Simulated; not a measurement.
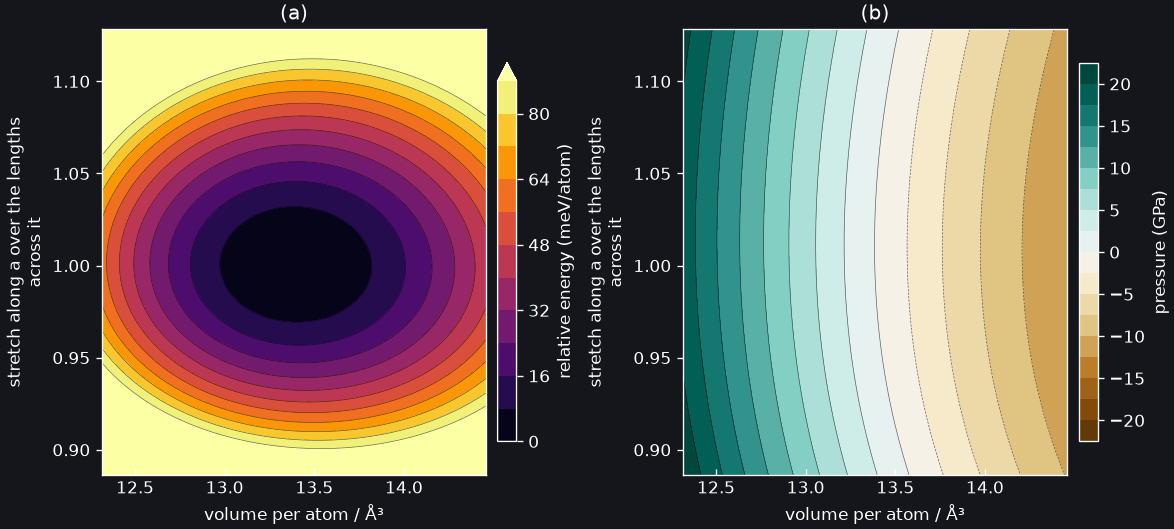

Al2Ru (Fddd, No. 70; 6 atoms in the cell). The energy is mapped over volume and the cell's shape. First axis: volume per atom. Second axis: stretch along a over the lengths across it, relative to the relaxed cell. Nothing is relaxed (fractional coordinates fixed). The grid has 9 × 9 points. Points are written as (first, second). Energies are in meV/atom, from the lowest grid point. 45 points of the grid have a gap on the k-mesh. Method: DFT LDA, scalar-relativistic, plane waves, PAW. Settings: cutoff 420 eV, k-mesh 10×10×10, gaussian smearing 0.03 eV, no spin polarisation.

Panel (a) is the energy and panel (b) the computed pressure on the same grid.

In the figure: filled contours, one colour for all values above the top of the scale. Between grid points the surface is interpolated.

Question: How does the pressure vary over the map, and what is it at the lowest grid point?

Answer: It runs from −12.4 GPa at (14.458 Å³, 1.000) to 22.2 GPa at (12.316 Å³, 0.886). At the lowest grid point, (13.387 Å³, 1.000), it is 0.0 GPa. The pressure is minus the slope of the energy with volume, so it vanishes at the true minimum, which need not be a grid point.

PAW datasets: the set soft_1.

The run behind this (6 atoms in its input) took 16 min of wall time on 4 threads of Arm Neoverse N1. The command was `dft run input.yaml --threads 4 --pin off --max-ram 8192MiB --backend cpu --events-out ev --progress --plain --runs-dir out`. The host was shared with other jobs. The program was a development build.
